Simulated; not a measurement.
# PbSe: what the fields show

The calculation's input:

```
crystal:
  lattice:
    - [3.784322, 0.0, 0.0]
    - [0.0, 3.784322, 0.0]
    - [0.0, 0.0, 3.784322]
  atoms:
    - { symbol: Pb, position: [0.0, 0.0, 0.0] }
    - { symbol: Se, position: [0.5, 0.5, 0.5] }
hamiltonian:
  xc: pbesol
  pseudopotentials: { kind: paw }
  dispersion: d3bj
kpoints:
  mp_grid: { grid: [7, 7, 7] }
scf:
  occupations: { method: fermi_dirac, width: 0.05 }
output:
  forces: true
  stress: true
  eigenvalues: true
  write_density: true
  write_potential: true
  elf: true
  volumetric_format: npy
relax:
  f_tol: 0.01
  max_steps: 40
  cell: { stress_tol: 0.05 }
```

Run with:

```sh
dft run input.yaml --threads 2 --pin off --max-ram 5632MiB --backend cpu --events-out ev --progress --plain --runs-dir out
```

Below, planes, directions and counts refer to the conventional cell (a = 3.65 Å, b = 3.65 Å, c = 3.65 Å, α = 90.00°, β = 90.00°, γ = 90.00°).

The fields are those of the run's last geometry, not of the input's.

Space group Pm-3m; a structure from a database of computed crystals, not necessarily the ambient phase.

All numbers below come from Kohn-Sham DFT of a periodic cell, PBEsol with D3(BJ), built-in PAW.

In a PAW calculation such maps are meaningful between the atoms, not at the nuclei.

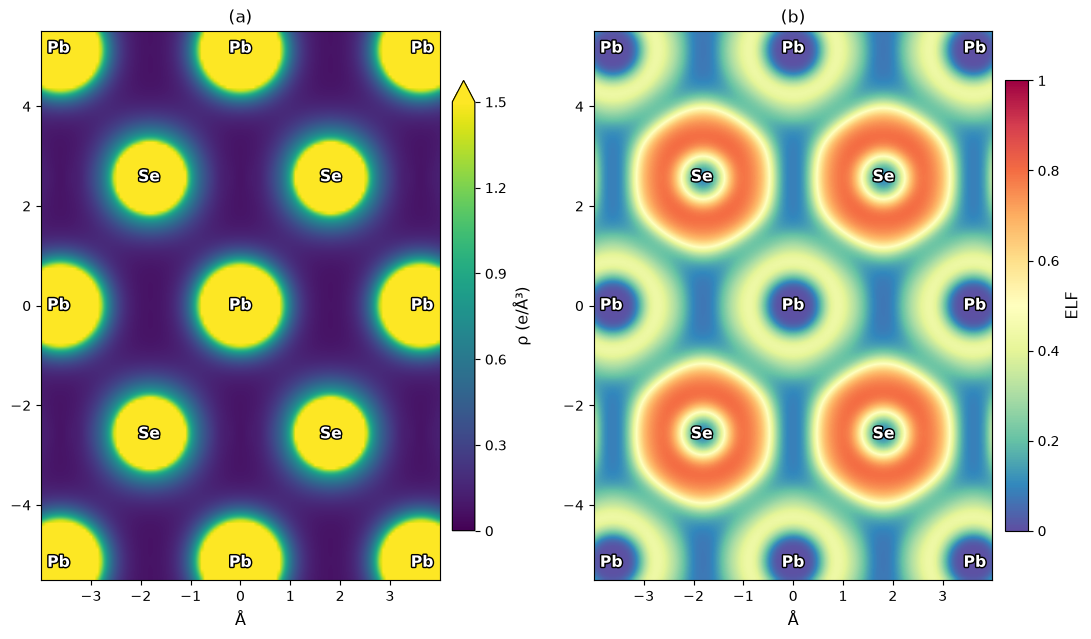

Figure 1. (a) valence pseudo-density; (b) ELF on the (011) plane of the conventional cell.

Question: What do the fields say about this system?

Answer:
- The section cuts through Pb and Se sites.
- Pb–Se (3.16 Å): the density is about 0.18 e/Å³ at the midpoint; the ELF is about 0.25 at the midpoint.
- Between the atoms the lowest density in this plane is 0.08 e/Å³.

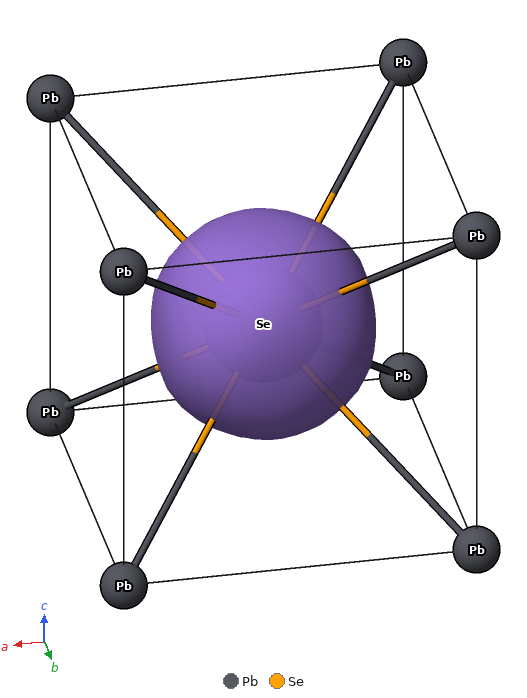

Figure 2. Isosurface of the electron localisation function at 0.7 (purple), seen at an oblique angle. Only the valence region is drawn (cores and ρ < 0.01 e/Å³ removed). Sticks mark near contacts.

Question: Where are the electrons localised?

Answer: At this value the surface marks out one region wrapped around Se (its valence shell), counted in one cell of 2 atoms. Regions shared between cells count once.

Question: Does the calculation make it a metal, or give it a gap?

Answer: It has no gap at the Fermi level in this calculation.

Timing: the PBEsol+D3(BJ) cell relaxation behind this (2 atoms in its input) took 7.6 s of wall time on 2 threads of Arm Neoverse N1, with a peak memory of 0.33 GiB. The host was shared, and the program was a development build.
